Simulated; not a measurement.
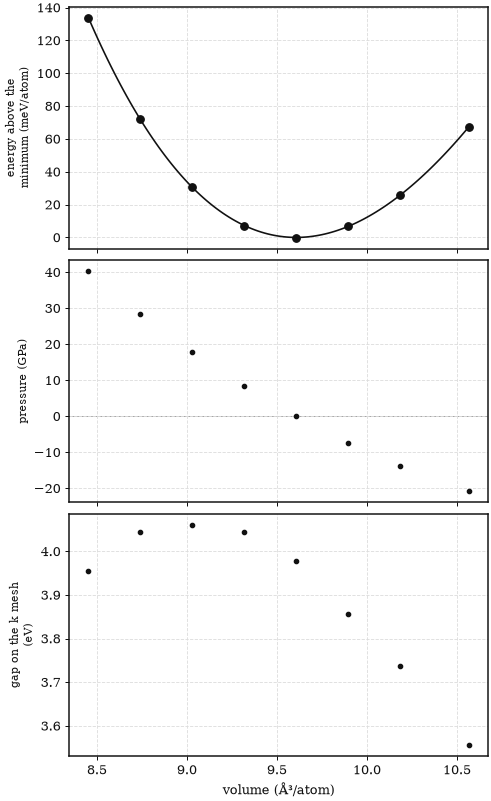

Method: third-order Birch-Murnaghan fit to density functional energies at scaled volumes of the given relaxed cell, shape and atoms relaxed at each volume (as far as symmetry leaves them free); energies count from the fitted minimum; plane waves with PAW datasets, Γ-centred k mesh. Level: PBEsol, no spin polarisation.

- wave cutoff: 420 eV
- k mesh: 6×6×6
- occupations: Gaussian
- smearing width: 0.02 eV

Cell as given: a = 5.590 Å, b = 5.590 Å, c = 5.590 Å, α = 109.47°, β = 109.47°, γ = 109.47°; 14 atoms.

Figure. Energy above the minimum, pressure and gap on the k mesh against volume for Si₃N₄, space group I-43d (No. 220).

A third-order Birch–Murnaghan fit gives V0 = 9.61 Å³/atom, B0 = 258 GPa and B′ = 3.3. The energy above the minimum is 133.6 meV/atom at volume 8.453 Å³/atom and 67.4 meV/atom at 10.567 Å³/atom; the lowest computed point is at volume 9.606 Å³/atom (−0.1 meV/atom). The pressure falls from 40.20 GPa at volume 8.453 Å³/atom to −20.84 GPa at 10.567 Å³/atom, and changes sign near 9.61 Å³/atom. The gap on the k mesh stays open and runs from 3.954 eV at volume 8.453 Å³/atom to 3.556 eV at 10.567 Å³/atom, with its largest value, 4.060 eV, at 9.030 Å³/atom.

Wall time of the runs with 14 atoms in the input, where recorded: PBEsol relaxation (7 runs), 6.5 to 7.2 s each; PBEsol cell relaxation, 9.2 s. They ran on 4 threads of virtual AMD Turin (Zen 5). Each time covers all that its run computed. The hosts were shared, so the times are rough. The program was a development build.
